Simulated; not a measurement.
Run report: EuGe$_{3}$Rh, single-point calculation

- system: EuGe$_{3}$Rh (5 atoms in the cell)
- method: DFT PBEsol, scalar-relativistic, plane waves, PAW, spin-polarised

The structure derives from a Materials Project entry. Figures and captions count atoms from 1; the log counts them from 0 in places.

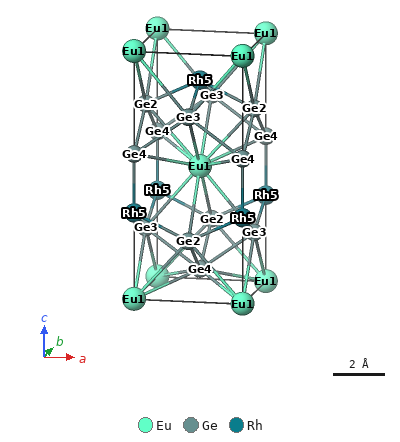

**Figure 1.** The input geometry (ball-and-stick view of the cell 2 times as large as that of the calculation, set on its symmetry axes, seen slightly off an axis; atoms are numbered from 1 in the order of the input). An atom can appear more than once, as a periodic image.

## Input
```yaml
crystal:
  lattice:
    - [-2.21224198, 2.21224198, 5.05172882]
    - [2.21224198, -2.21224198, 5.05172882]
    - [2.21224198, 2.21224198, -5.05172882]
  atoms:
    - { symbol: Eu, position: [0.00195683, 0.00195683, 0.0], spin: 7.0 }
    - { symbol: Ge, position: [0.24426867, 0.74426867, 0.5] }
    - { symbol: Ge, position: [0.74426867, 0.24426867, 0.5] }
    - { symbol: Ge, position: [0.58653914, 0.58653914, 0.0] }
    - { symbol: Rh, position: [0.3487667, 0.3487667, 0.0] }
basis:
  ecutwfc: 420
kpoints:
  mp_grid: { grid: [6, 6, 6] }
hamiltonian:
  xc: pbesol
scf:
  occupations: { method: gaussian, width: 0.1 }
  lower_state_search: "off"
output:
  forces: true
  stress: true
  eigenvalues: true
  populations: true
  hubbard: { sites: [{ species: Eu, l: f }] }
magnetization:
  spin_polarized: true
```

Launch command:
```bash
dft run input.yaml --threads 8 --pin off --max-ram 14336MiB --backend cpu --events-out ev --progress --plain --runs-dir out
```

## Log
```
Eu: projections on atomic orbitals take those of the free atom [Kr 4d10] 4f7 5s2 5p6 5d0 6s2, of charge +0.00 (hamiltonian.pseudopotentials.projection_atoms); the dataset's partial waves leave at most 1.0e-3 of an orbital's norm unspanned inside its sphere
Engine: dft, x86_64-unknown-linux-gnu
Pseudopotentials: kind: paw
Pseudopotential: Eu, paw, valence charge 17, recommended cutoff 420 eV (normal), Eu.paw
Pseudopotential: Ge, paw, valence charge 14, recommended cutoff 420 eV (normal), Ge.paw
Pseudopotential: Rh, paw, valence charge 17, recommended cutoff 420 eV (normal), Rh.paw
Functional definition: PBEsol
  exchange = pbesol_x
  correlation = pbesol_c
Crystal: 5 atoms, lattice volume = 98.893 Å³
Basis set: ecut = 420 eV, 1945 PW (Γ), exchange–correlation on 80×80×80 points (8 copies of the dense FFT grid, shifted against one another)
Bands: 50, of which v1, the nominal top of the filled ones, is band 38 counted from 1 (37 counted from 0)
Symmetry: 8 space group operations
Space group: I4mm (ITA 107), of the structure as read, at distance tolerance 4.6e-5 Å
Magnetic group: BNS 107.227 (UNI 887), of the structure as read, at distance tolerance 4.6e-5 Å
k-points: 30 of 216 (time reversal used)
Non-local potential: Eu, projectors of the file, l = 0: 3, l = 1: 2, l = 2: 2, l = 3: 3
Non-local potential: Ge, projectors of the file, l = 0: 2, l = 1: 2, l = 2: 3, l = 3: 1
Non-local potential: Rh, projectors of the file, l = 0: 3, l = 1: 2, l = 2: 2, l = 3: 1
PAW form: soft (Blöchl's): semilocal exchange-correlation on the pseudo side does not see the compensation charge
PAW frozen core: Eu, regenerated for the run's functional, and the local potential with it (the file was generated under x = pbe(κ = 0.804, μ = 0.2195149727645171), c = pbe(β = 0.06672455060314922))
PAW frozen core: Ge, regenerated for the run's functional, and the local potential with it (the file was generated under x = pbe(κ = 0.804, μ = 0.2195149727645171), c = pbe(β = 0.06672455060314922))
PAW frozen core: Rh, regenerated for the run's functional, and the local potential with it (the file was generated under x = pbe(κ = 0.804, μ = 0.2195149727645171), c = pbe(β = 0.06672455060314922))
PAW one-centre angular grid: Eu, 590 points (default); XC on 64 Gauss nodes
PAW one-centre angular grid: Ge, 590 points (default); XC on 64 Gauss nodes
PAW one-centre angular grid: Rh, 590 points (default); XC on 64 Gauss nodes
Initial density: superposition of atomic densities (chi_scale 0.1, normalization cell)
Starting moments: Σ|m| = 7 μB on 1 of 5 sites
Initial wavefunctions: pseudopotential atomic-orbital guess
Functional: x = pbesol(κ = 0.804, μ = 0.12345679012345678), c = pbesol(β = 0.046)
SCF iter   1: F=—  HF=-27765.629056 eV  |F-HF|=—  |Δ(HF+E_count)|=         —  Δρ=2.04e-1 (↑2.04e-1 ↓1.55e-1)  dr2=6.21e0  dr2_m=2.85e1  M=7.107 μB ∫|m|=7.450 μB  β_m=1.00  ethr=3.10e-3  ⟨swp⟩=6.1  Hψ=9998  notcnv=0  defer=1
preconditioner: auto → Kerker (q_TF=auto, 2.611 Å⁻¹)  [metal: Δε(μ)=0.050 eV  Ē_g=16.908 eV  σ=0.100 eV  W_gap=0.27  n_scr=32 (ndim 8)  ℏωp=30.3 eV  f_vac=0.000  D(μ)=1.68/eV (n_scr^D=10)]
spin=Collinear: Kerker preconditioning applied to the charge; magnetization (m = ρ↑ − ρ↓) channel mixes plain (no charge-response kernel on spin).
SCF iter   2: F=—  HF=-27758.885684 eV  |F-HF|=—  |Δ(HF+E_count)|=    6.74e0  Δρ=1.94e-2 (↑1.23e-2 ↓1.94e-2)  dr2=6.88e-1  dr2_m=7.47e-2  M=6.652 μB ∫|m|=6.907 μB  β_m=0.30  ethr=3.10e-3  ⟨swp⟩=3.0  Hψ=7449  notcnv=0  defer=191
SCF iter   3: F=—  HF=-27762.895342 eV  |F-HF|=—  |Δ(HF+E_count)|=    4.01e0  Δρ=3.41e-2 (↑3.41e-2 ↓1.17e-2)  dr2=9.82e-1  dr2_m=3.48e-1  M=6.933 μB ∫|m|=7.164 μB  β_m=1.00  ethr=9.06e-4  ⟨swp⟩=2.2  Hψ=4875  notcnv=0  defer=191
SCF iter   4: F=—  HF=-27764.748300 eV  |F-HF|=—  |Δ(HF+E_count)|=    1.85e0  Δρ=1.32e-2 (↑1.32e-2 ↓6.60e-3)  dr2=3.44e-1  dr2_m=4.64e-2  M=6.649 μB ∫|m|=6.837 μB  β_m=0.30  ethr=9.06e-4  ⟨swp⟩=2.8  Hψ=5533  notcnv=0  defer=201
SCF iter   5: F=—  HF=-27766.057139 eV  |F-HF|=—  |Δ(HF+E_count)|=    1.31e0  Δρ=7.55e-3 (↑7.55e-3 ↓2.88e-3)  dr2=6.17e-2  dr2_m=1.84e-2  M=6.698 μB ∫|m|=6.868 μB  β_m=1.00  ethr=4.53e-4  ⟨swp⟩=2.3  Hψ=5320  notcnv=0  defer=204
SCF iter   6: F=—  HF=-27766.715792 eV  |F-HF|=—  |Δ(HF+E_count)|=   6.59e-1  Δρ=5.95e-3 (↑5.95e-3 ↓2.18e-3)  dr2=1.96e-2  dr2_m=1.28e-2  M=6.803 μB ∫|m|=6.949 μB  β_m=1.00  ethr=8.11e-5  ⟨swp⟩=2.0  Hψ=4915  notcnv=0  defer=201
SCF iter   7: F=—  HF=-27766.942650 eV  |F-HF|=—  |Δ(HF+E_count)|=   2.27e-1  Δρ=8.27e-3 (↑8.27e-3 ↓1.07e-3)  dr2=6.91e-2  dr2_m=1.77e-2  M=6.692 μB ∫|m|=6.851 μB  β_m=0.30  ethr=2.58e-5  ⟨swp⟩=2.6  Hψ=5399  notcnv=0  defer=201
SCF iter   8: F=—  HF=-27767.060600 eV  |F-HF|=—  |Δ(HF+E_count)|=   1.18e-1  Δρ=2.20e-3 (↑2.20e-3 ↓5.31e-4)  dr2=4.85e-3  dr2_m=1.17e-3  M=6.788 μB ∫|m|=6.933 μB  β_m=1.00  ethr=2.58e-5  ⟨swp⟩=2.2  Hψ=5628  notcnv=0  defer=200
SCF iter   9: F=—  HF=-27767.121801 eV  |F-HF|=—  |Δ(HF+E_count)|=   6.12e-2  Δρ=1.14e-3 (↑1.14e-3 ↓4.69e-4)  dr2=2.03e-3  dr2_m=1.91e-4  M=6.785 μB ∫|m|=6.929 μB  β_m=1.00  ethr=6.39e-6  ⟨swp⟩=2.2  Hψ=4665  notcnv=0  defer=200
SCF iter  10: F=—  HF=-27767.152614 eV  |F-HF|=—  |Δ(HF+E_count)|=   3.08e-2  Δρ=9.06e-4 (↑9.06e-4 ↓2.69e-4)  dr2=5.04e-4  dr2_m=2.95e-4  M=6.768 μB ∫|m|=6.913 μB  β_m=0.30  ethr=2.67e-6  ⟨swp⟩=2.1  Hψ=5257  notcnv=0  defer=200
Mixer restart at iter 10: flushing history
spin-set hold released at iteration 10 (site moments contracting): the magnetisation degrees of freedom join the quasi-Newton model from the next iteration; the mixer history was flushed
SCF iter  11: F=—  HF=-27767.166973 eV  |F-HF|=—  |Δ(HF+E_count)|=   1.44e-2  Δρ=1.47e-3 (↑1.47e-3 ↓3.43e-4)  dr2=3.20e-3  dr2_m=3.50e-4  M=6.790 μB ∫|m|=6.932 μB  β_m=0.65  ethr=6.63e-7  ⟨swp⟩=2.0  Hψ=4780  notcnv=0  defer=200
SCF iter  12: F=—  HF=-27767.181439 eV  |F-HF|=—  |Δ(HF+E_count)|=   1.45e-2  Δρ=6.47e-3 (↑6.47e-3 ↓7.08e-4)  dr2=4.18e-2  dr2_m=1.04e-2  M=6.715 μB ∫|m|=6.866 μB  β_m=0.53  ethr=6.63e-7  ⟨swp⟩=2.4  Hψ=5318  notcnv=0  defer=200
SCF iter  13: F=—  HF=-27767.181224 eV  |F-HF|=—  |Δ(HF+E_count)|=   2.15e-4  Δρ=6.96e-4 (↑6.96e-4 ↓1.83e-4)  dr2=2.78e-4  dr2_m=1.72e-4  M=6.770 μB ∫|m|=6.913 μB  β_m=0.77  ethr=6.63e-7  ⟨swp⟩=2.1  Hψ=5251  notcnv=0  defer=200
SCF iter  14: F=—  HF=-27767.181242 eV  |F-HF|=—  |Δ(HF+E_count)|=   1.76e-5  Δρ=4.68e-4 (↑4.68e-4 ↓1.00e-4)  dr2=2.58e-4  dr2_m=5.44e-5  M=6.771 μB ∫|m|=6.914 μB  β_m=0.86  ethr=3.66e-7  ⟨swp⟩=1.1  Hψ=2851  notcnv=0  defer=200
SCF iter  15: F=—  HF=-27767.181230 eV  |F-HF|=—  |Δ(HF+E_count)|=   1.18e-5  Δρ=2.53e-4 (↑2.53e-4 ↓2.14e-5)  dr2=6.53e-5  dr2_m=1.50e-5  M=6.773 μB ∫|m|=6.915 μB  β_m=0.66  ethr=3.39e-7  ⟨swp⟩=1.1  Hψ=2803  notcnv=0  defer=200
SCF iter  16: F=—  HF=-27767.181225 eV  |F-HF|=—  |Δ(HF+E_count)|=   4.31e-6  Δρ=2.80e-5 (↑2.80e-5 ↓6.46e-6)  dr2=1.35e-6  dr2_m=1.45e-7  M=6.775 μB ∫|m|=6.917 μB  β_m=0.60  ethr=8.59e-8  ⟨swp⟩=1.1  Hψ=2888  notcnv=0  defer=200
SCF iter  17: F=-27767.181225 eV  HF=-27767.181225 eV  |F-HF|=1.12e-8  |Δ(HF+E_count)|=   1.01e-7  Δρ=2.28e-6 (↑2.11e-6 ↓2.28e-6)  dr2=3.06e-8  dr2_m=7.77e-10  M=6.775 μB ∫|m|=6.917 μB  ethr=1.32e-10  ⟨swp⟩=10.9  Hψ=14558  notcnv=0
SCF 1 converged in 17 iterations: F = -27767.181225 eV  dr2 = 3.06e-8
  greatest PAW one-centre occupation: 1.000 electrons in one spin orbital (limit 2), on the Rh atom at site 4 (counted from 0), in its partial waves of l = 0
```

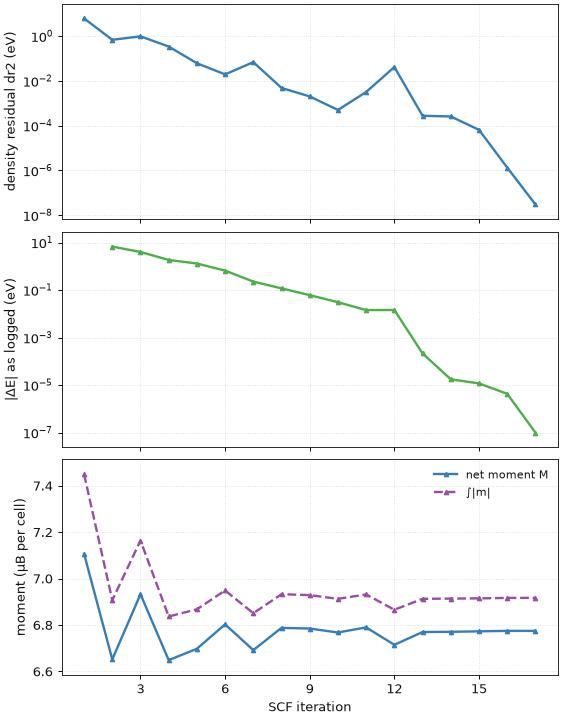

**Figure 2.** Convergence of the self-consistent field: density residual dr2, size of the energy change and magnetic moment against the SCF iteration. The residual falls unevenly and jumps up by a factor of two or more 3 times on the way down. The net moment goes from 7.1 to 6.8 μB per cell.

```
SCF converged after 17 iterations
Magnetization: 6.7750 μB (41.3875 up, 34.6125 down)
Absolute magnetization: 6.9159 μB (∫|ρ↑−ρ↓|, with the PAW one-centre terms)
Spin contamination: 0.1016 ħ² per cell (⟨S²⟩ above its minimum at these occupations)
Per-site moments (μB) at R_I (Å): [(6.683827194859813, 1.3378186818214528), (-0.009749565935892733, 1.0111476538585031), (-0.009749565935892622, 1.0111476538585031), (-0.006720660175491454, 0.9909585573935197), (-0.02248155011092441, 0.9909585573935197)]
Free energy (F): -27767.181225 eV
Harris-Foulkes:  -27767.181225 eV  (|F-HF|=1.12e-8)
Internal energy: -27767.166658 eV  (E = F + TS)
E sigma→0 (E₀):  -27767.173942 eV
Entropy (-TS):   -0.014567 eV (-2.913 meV/atom)
Fermi energy:    13.133850 eV
--- Per-component energies (eV) ---
  E_band       = -458.927982
  E_kinetic    = 1265.571936
  E_local      = -10453.338552  (includes V_loc(G=0)·N_el)
  E_nonlocal   = 2082.558375
  E_hartree    = 4375.700625
  E_xc         = -625.481219
  E_vxc        = -679.709273  (∫ρ·V_xc dr)
  E_paw        = -15742.328218  (= ΣΔE_a)
  E_vpaw       = -1425.412655  (= ΣTr[D̂ρ^β])
  E_aug_tail   = 0.001881  (compensation charges beyond the density's cutoff)
  E_ewald      = -8673.468326
  E_core_change = 3.616840  (= ΣΔE_core)
  E_smearing   = -0.014567  (= −TS)
  E_closure    = -0.000000  (closes the sum)
  Σ components = -27767.181225   (vs F -27767.181225, Δ=0.00e0)
--- Forces (eV/Å), atoms counted from 1 ---
  atom   1  Eu    -0.00000000     0.00000000     0.06518245
  atom   2  Ge    -0.00000000     0.00000000     0.09714602
  atom   3  Ge     0.00000000     0.00000000     0.09714602
  atom   4  Ge     0.00000000     0.00000000    -0.19811740
  atom   5  Rh    -0.00000000     0.00000000    -0.06134912
  max |Σ_I F_I| component: 7.98e-6 eV/Å
--- Stress (GPa, compression-positive) ---
       -3.611345       0.000000      -0.000000
        0.000000      -3.611345      -0.000000
       -0.000000       0.000000      -3.681004
  P = ⅓ Tr σ = -3.6346 GPa (-36.346 kbar)
--- Band table (eV; the first three rows and the last of 60) ---
  k-point 0 ↑: bands = ["-65.1454", "-33.1104", "-33.1104", "-33.1016", "-28.0185", "-11.3461", "-11.3386", "-11.3176", "-11.3176", "-11.3060", "-11.2359", "-11.2325", "-11.2289", "-11.2110", "-11.2096", "-11.2096", "-11.1642", "-11.1606", "-11.1497", "-11.1497", "-6.7971", "-6.7141", "-6.7141", "1.3381", "6.1178", "6.2428", "8.7095", "8.7095", "9.7396", "10.4984", "10.7333", "10.8771", "11.9125", "11.9125", "12.6384", "12.6384", "12.8191", "12.8191", "12.8456", "12.8886", "12.9032", "14.0274", "14.0274", "14.3572", "14.4723", "16.4428", "17.4254", "17.4254", "17.5650", "18.0403"]
  k-point 1 ↑: bands = ["-65.1454", "-33.1108", "-33.1108", "-33.1014", "-28.0174", "-11.3454", "-11.3252", "-11.3198", "-11.3118", "-11.3105", "-11.2428", "-11.2292", "-11.2276", "-11.2267", "-11.2092", "-11.1997", "-11.1680", "-11.1642", "-11.1514", "-11.1491", "-6.7919", "-6.7374", "-6.7330", "1.7565", "5.5831", "6.0763", "8.3825", "8.9777", "10.0508", "10.3769", "10.7437", "11.0987", "11.8177", "12.1368", "12.2514", "12.6078", "12.8086", "12.8169", "12.8735", "12.8848", "12.9296", "12.9794", "13.2927", "15.0954", "15.7520", "15.9944", "17.0340", "17.3176", "17.8078", "18.6058"]
  k-point 2 ↑: bands = ["-65.1453", "-33.1116", "-33.1116", "-33.1010", "-28.0154", "-11.3407", "-11.3292", "-11.3188", "-11.3024", "-11.2977", "-11.2705", "-11.2470", "-11.2140", "-11.2120", "-11.2079", "-11.1958", "-11.1731", "-11.1672", "-11.1569", "-11.1511", "-6.7854", "-6.7741", "-6.7710", "2.8693", "4.7543", "5.5640", "8.2580", "9.3079", "9.4744", "10.0177", "10.5768", "11.1722", "11.4022", "11.4123", "11.9467", "12.7795", "12.8163", "12.8256", "12.8489", "12.8532", "12.8729", "12.8859", "14.9963", "15.4141", "16.0552", "17.1109", "17.4018", "17.6395", "17.7892", "18.4956"]
  k-point 29 ↓: bands = ["-65.1622", "-33.1268", "-33.1268", "-33.1216", "-25.0259", "-11.3497", "-11.3404", "-11.3212", "-11.3212", "-11.3079", "-11.2409", "-11.2310", "-11.2305", "-11.2129", "-11.2121", "-11.2121", "-11.1687", "-11.1627", "-11.1512", "-11.1512", "-4.6602", "-4.4969", "-4.4969", "1.9747", "4.9812", "6.0661", "9.1582", "9.1582", "9.1926", "10.7712", "10.9580", "10.9580", "11.3483", "13.0127", "15.0538", "15.0538", "15.3001", "15.3986", "16.3200", "16.4928", "16.7247", "16.7247", "16.9120", "17.1867", "17.2073", "17.2073", "17.5581", "17.5933", "17.5933", "18.0374"]
--- Löwdin populations: 5 sites ---
  site symbol       q [e]    m [muB]
     0     Eu     16.9977     6.8521
     1     Ge     13.9974    -0.0185
     2     Ge     13.9974    -0.0185
     3     Ge     14.0173    -0.0201
     4     Rh     16.8229    -0.0244
  spilling = 0.002199 (of n_electrons = 76.000000)
--- Occupation matrices: 1 shell (Löwdin-built; ε = 2.00e-2, provisional) ---
  Eu0 f_4F: site group C4v (4mm)
  Eu0 f_4F up     Tr n = 6.7401  λ = 0.933 0.957 0.957 0.960 0.961 0.986 0.986  [z3 1.00 A1(1.00) | 4× z(x2-y2) 0.25 E(0.50) | 2× xz2 0.41 E(1.00)]
  Eu0 f_4F dn     Tr n = 0.0379  λ = 0.004 0.004 0.005 0.006 0.006 0.006 0.008  [7× z3 0.14 E(0.57)]
  Tr n, λ and their labels are of the run-group-symmetrised matrices; stabiliser: 8 of 16 elements of G0×{1,Θ} (closed), max defect 2.6e-15 at τ = 4.2e-3
```

## File populations.tsv
```
# site	symbol	l	j	q_up	q_dn
# orbitals = lowdin
# n_electrons = 76.000000
# spilling = 0.002199
# projection_atom_Eu: [Kr 4d10] 4f7 5s2 5p6 5d0 6s2
0	Eu	0_5S	-	0.974030	0.978328
0	Eu	0_6S	-	0.199849	0.181339
0	Eu	1_5P	-	2.989363	2.984414
0	Eu	2_5D	-	1.021505	0.890775
0	Eu	3_4F	-	6.740124	0.037948
1	Ge	0_4S	-	0.711069	0.719046
1	Ge	1_4P	-	1.279623	1.290200
1	Ge	2_3D	-	4.998781	4.998728
2	Ge	0_4S	-	0.711069	0.719046
2	Ge	1_4P	-	1.279623	1.290200
2	Ge	2_3D	-	4.998781	4.998728
3	Ge	0_4S	-	0.694805	0.700787
3	Ge	1_4P	-	1.305237	1.319487
3	Ge	2_3D	-	4.998556	4.998474
4	Rh	0_4S	-	0.988852	0.988759
4	Rh	0_5S	-	0.238398	0.242047
4	Rh	1_4P	-	2.990830	2.990421
4	Rh	2_4D	-	4.181185	4.202453
```

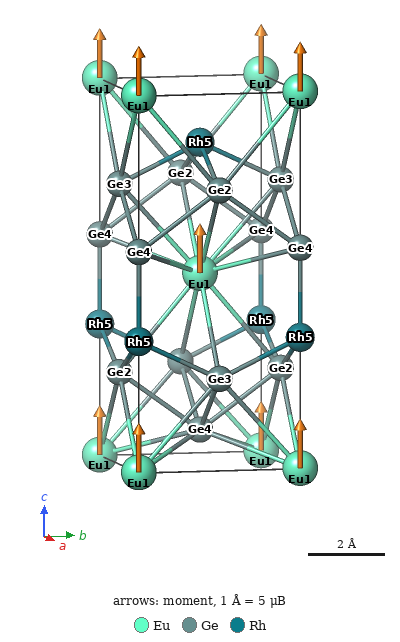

**Figure 3.** Magnetic moments of the sites as orange arrows (ball-and-stick view of the cell 2 times as large as that of the calculation, set on its symmetry axes, seen slightly off an axis; atoms are numbered from 1 in the order of the input); small moments hardly show. The run is collinear, so the axis drawn is arbitrary. Site moments: Eu1 (6.68 μB). They are counted near the atoms and needn't add up to the moment of the cell.

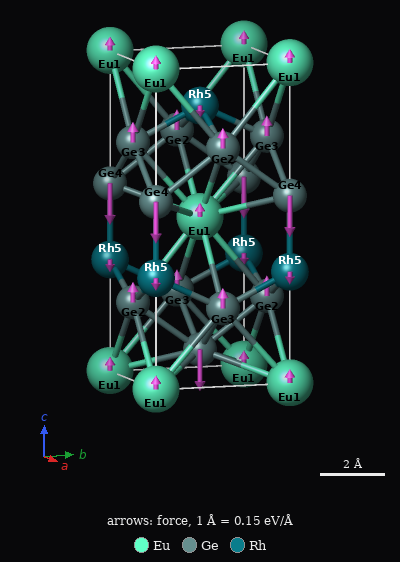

**Figure 4.** Forces on the atoms as pink arrows (ball-and-stick view of the cell 2 times as large as that of the calculation, set on its symmetry axes, seen slightly off an axis; atoms are numbered from 1 in the order of the input). The largest act on Ge4 (0.20 eV/Å); Ge2, Ge3 (0.10 eV/Å); Eu1 (0.07 eV/Å); Rh5 (0.06 eV/Å). The geometry is not a stationary point of this energy.

## Key numbers

| quantity | value |
| --- | --- |
| outcome | converged |
| space group (tolerance 0.01 Å) | I4mm (107) |
| electrons treated | 76 |
| free energy | −27767.1812 eV |
| Fermi energy | 13.134 eV |
| gap on the k-point mesh | none (metallic) |
| net moment of the cell | 6.77 μB |
| integrated absolute moment | 6.92 μB |
| pressure | −3.63 GPa |
| largest force (length of the vector) | 0.198 eV/Å |
| hardware | 8 threads of Intel Xeon (Granite Rapids), 32 GiB of memory available, shared host |
| wall time | 4.3 s (CPU time 30 s) |
| peak memory | 0.76 GiB |

The electronic state found may not be the lowest one.
